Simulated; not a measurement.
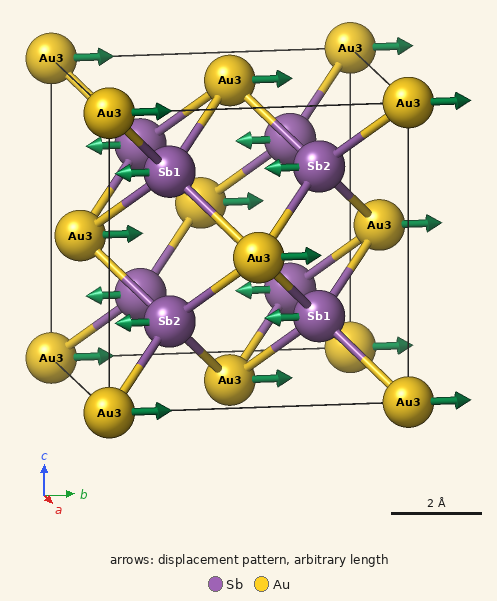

One vibrational mode of crystalline Sb$_{2}$Au at the zone centre. Displacements are drawn as green arrows; their common scale and sign are arbitrary. Style: ball-and-stick. Shown: the conventional cell (4 times the calculation's cell), slightly off an axis. Lengths and directions refer to the drawn axes.

Level of theory: DFT PBEsol, scalar-relativistic, plane waves, PAW.

The input:
```yaml
crystal:
  lattice:
    - [0.0, 3.3872123024, 3.3872123024]
    - [3.3872123024, 0.0, 3.3872123024]
    - [3.3872123024, 3.3872123024, 0.0]
  atoms:
    - { symbol: Sb, position: [0.25, 0.25, 0.25] }
    - { symbol: Sb, position: [0.75, 0.75, 0.75] }
    - { symbol: Au, position: [0.0, 0.0, 0.0] }
basis:
  ecutwfc: 420
kpoints:
  mp_grid: { grid: [12, 12, 12] }
hamiltonian:
  xc: pbesol
scf:
  occupations: { method: fermi_dirac, width: 0.15 }
output:
  eigenvalues: true
phonons:
  method: dfpt
  eigenvectors: true
```

Command:
```bash
dft run input.yaml --threads 1 --pin off --max-ram 3072MiB --backend cpu --events-out ev --progress --plain --runs-dir out
```

The frequencies depend somewhat on the k-mesh and the smearing.

Describe the mode and give its frequency.

Answer. This is the T₁u mode (triply degenerate; one member of the set is drawn) at 10.6 meV, the lowest optical level, infrared-active by symmetry. The Au sublattice moves against the Sb sublattice, along b; the kinetic energy is shared as Au 55 %, Sb 45 %. In this calculation the crystal has no gap, so free carriers would screen its infrared response.

Timing: a run of the PBEsol phonon calculation behind this took 1.7 min on one thread of Arm Neoverse V2, with a peak memory of 1.4 GiB. The host was shared with other jobs. The program was a development build.
